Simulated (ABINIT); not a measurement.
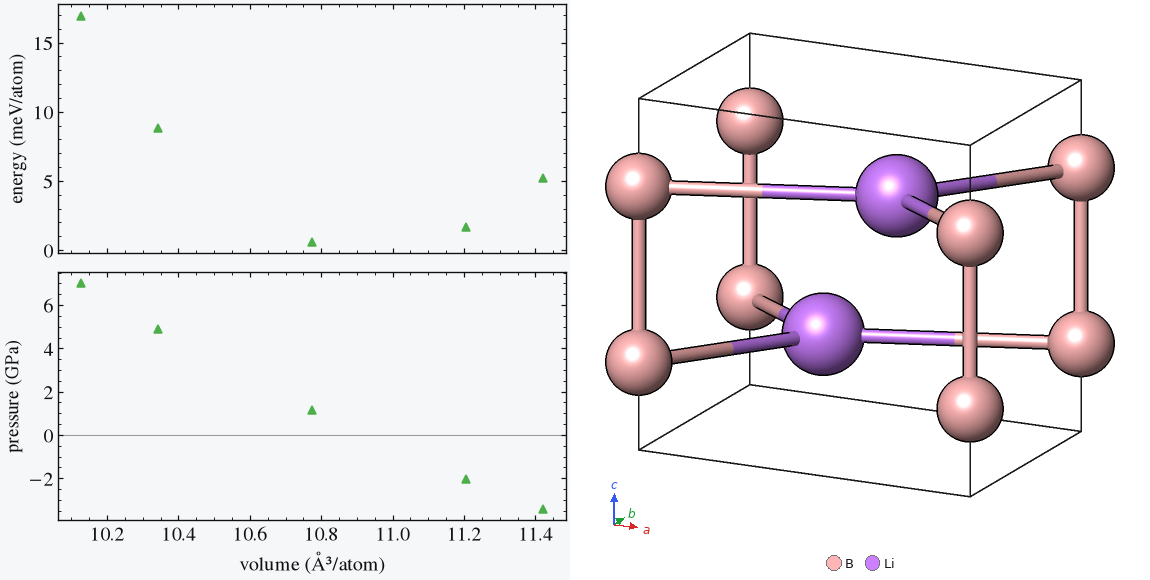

The figure shows the energy and pressure against volume for LiB, space group P6_3/mmc (No. 194). The conventional cell is drawn beside the plot.

Structure:
```
B Li
1.0
     4.00970    0.00000    0.00000
    -2.00485    3.47251    0.00000
     0.00000    0.00000    3.09538
B Li
2 2
Direct
  0.00000 0.00000 0.75000
  0.00000 0.00000 0.25000
  0.66667 0.33333 0.75000
  0.33333 0.66667 0.25000
```

Calculation (ABINIT 10.8.3): plane-wave DFT, no spin polarisation; energies at scaled volumes of the given cell, shape and fractions fixed, counted from the fit's minimum, third-order Birch-Murnaghan fit. Level: PBE.

k mesh 8×8×9; occupations Fermi–Dirac; smearing width 0.05 eV; potentials JTH PAW PBE v2.0; wave cutoff 408.2 eV; program settings ecut fine grid 816.342 eV.

The points at volume 10.56 Å³/atom and 10.99 Å³/atom are left out of the plot. What values does the calculation give there?

| volume (Å³/atom) | energy (meV/atom) | pressure (GPa) |
| --- | --- | --- |
| 10.56 | 3.44 | 2.92 |
| 10.99 | 0.07 | −0.52 |

Note: paw spheres overlap; pressures at fixed basis lie under the slope of the energies; the atomic fractions, and in a volume scan the shape, are frozen while scaling, which makes layered, chain and framework solids too stiff.

Time and hardware: the PBE equation of state behind this (4 atoms in its input) took 78 s of wall time on one thread of Arm Neoverse V1. The command was `abinit run.abi > log 2>&1`. The host was shared with other jobs, which can slow a run.
